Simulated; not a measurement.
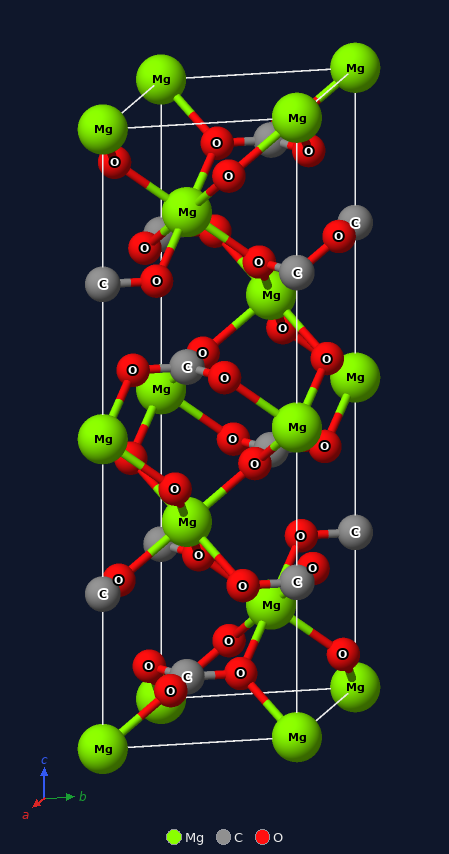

The image is a ball-and-stick drawing of a crystal, viewed slightly off an axis. The conventional unit cell is drawn as a box.

Chemical formula MgCO3. The structure has R-3c (No. 167) symmetry and a rhombohedral (trigonal R) lattice. Cell content: 6 Mg, 6 C, 18 O, that is 6 formula units. Around each Mg lie six O in an octahedral arrangement. C is linked to three O in a trigonal planar arrangement. O is linked to two Mg and one C in a distorted trigonal planar arrangement. The bonds build a three-dimensional framework.

The structure was taken from a structure as deposited in the Crystallography Open Database. The geometry is the end of a relaxation with DFT PBE+D3(BJ), scalar-relativistic, plane waves, PAW.

Time and hardware: the PBE+D3(BJ) cell relaxation behind this (10 atoms in its input) took 22 s (wall time) on 2 threads of Arm Neoverse V2, with a peak memory of 0.44 GiB. The host was shared, and the program was a development build.
